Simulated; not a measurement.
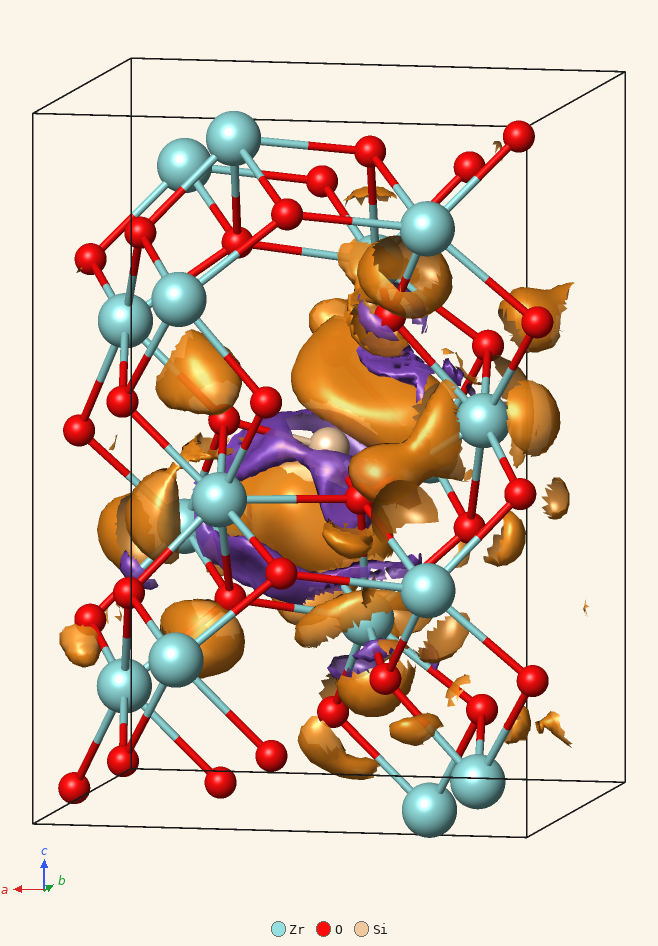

Figure 1: Interstitial Si in ZrO2 (48-site supercell, charge +1 at the neutral defect's positions). Change of density from the neutral defect, for each electron removed, positive where density is lost: orange surfaces at +0.006 and purple ones at −0.006 1/Å³, in the supercell (defect at the centre) seen at an oblique angle (the regions close to the nuclei are left out). Cores are masked to 1.0 Å (Zr), 0.6 Å (O) and 0.8 Å (Si).

Host space group Pnma; k mesh 2×2×1, Gaussian smearing of 0.05 eV; spin-polarised; the charge is compensated by a uniform background, with no correction for the cell's size. The Si atom has relaxed 0.7 Å away from where it was put; distances are from its end position. The host cell comes from a database of computed structures, not from a measurement. Periodic copies of the defect are only 6.9 Å apart, so its states may overlap. The defect started at one place with small seeded moments; other sites and spin states weren't tried.

Method: DFT PBE, scalar-relativistic, plane waves, PAW.

Core electrons are frozen (PAW), so the fields are smoothed inside the atomic spheres.

### Does the defect hold the charge?

The map is the change of the whole density, so it holds the host's screening as well as the carrier: about 30 % of it stands above the even share that like atoms far from the site hold, and about 15 % lies on the three atoms within 2.0 Å of the site, out of 49. The largest shares are on the Si atom at the site (10 %) and one Zr atom 2.7 Å from the site (under 10 %). Shares are sums over atomic cells sized by the Bader volumes. The moment goes from 0.0 to 1.0 μB. The moment changes by about one μB, so the electron removed is of one spin; this alone doesn't say whether it belongs to the defect or to a host band.

Cost: 4 timed runs behind this (inputs of 48 to 49 atoms) took 18 s to 12 min of wall time each, on 4 threads of Arm Neoverse N1. Launch command: `dft run input.yaml --threads 4 --pin off --max-ram 10240MiB --backend cpu --events-out ev --progress --plain --runs-dir out`. The machines were shared, so the times are rough. The program was a development build.
